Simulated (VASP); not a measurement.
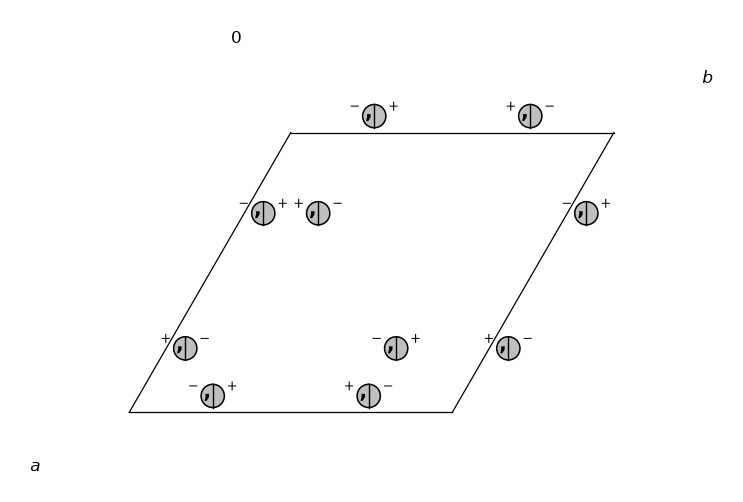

General positions of a space group, projected down c, computed from the operations of a computed or model structure of composition MoS2.

A circle is a general position, a comma marks the mirror image, + and − with a fraction give the height (along the projection axis: ½+ is ½ plus the coordinate, − is its negative), and a split circle stands for two positions above each other.

**Which space group is it?**

P-6m2, No. 187; primitive hexagonal, point group -6m2, 12 general positions a cell.

**Write the general positions (in any order).**

x, y, z
−x+y, −x, −z
−y, x−y, z
x, y, −z
−x+y, −x, z
−y, x−y, −z
−y, −x, −z
x, x−y, z
−x+y, y, −z
−y, −x, z
x, x−y, −z
−x+y, y, z

Cost: the PBE single point behind this (3 atoms in its input) needed 76 s on one MPI rank of AMD EPYC 9R45 (Zen 5). Command: `mpirun -np 1 vasp_std > vasp.out`. The host was shared with other jobs, which can slow a run.
